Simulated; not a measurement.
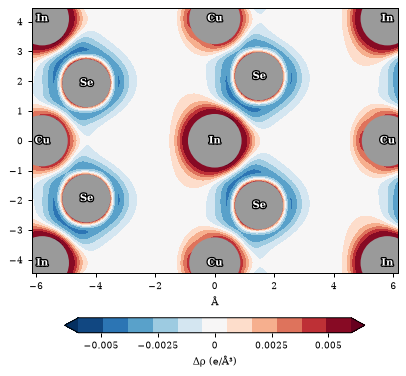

Zn2InCuSe4: difference of two self-consistent densities at the same geometry, ρ(LDA) − ρ(PBEsol), on the (110) plane of the conventional cell. Grey discs cover the cores, where the PAW densities can't be compared. Cores are masked to 0.8 Å (Zn), 0.9 Å (In), 0.9 Å (Cu) and 0.8 Å (Se).

Space group I-42m. The cell comes from a database of computed structures, not from a measurement.

Both runs: unnamed code, scalar-relativistic, plane waves and PAW, same cutoff, k-points and PAW files (made with PBE).

Question: What differs between the two levels of theory?

Answer: Against PBEsol, and outside the masked cores, the largest gain lies at the edge of the masked core of In, and the largest loss, 0.004 e/Å³, lies 1.2 Å from a selenium nucleus and 1.6 Å from an indium one.
Bader charges are Zn +0.71, In +0.99, Cu +0.34 and Se −0.68 e with PBEsol and Zn +0.66, In +0.93, Cu +0.30 and Se −0.64 e with LDA.
At this volume the pressure is −3 GPa with PBEsol and −5 GPa with LDA.

Timing: of two timed runs behind this (inputs of 8 atoms), the shorter took 97 s of wall time and the longer 1.8 min, on 2 threads of Arm Neoverse N1. The hosts were shared, so the times are rough. The program was a development build.
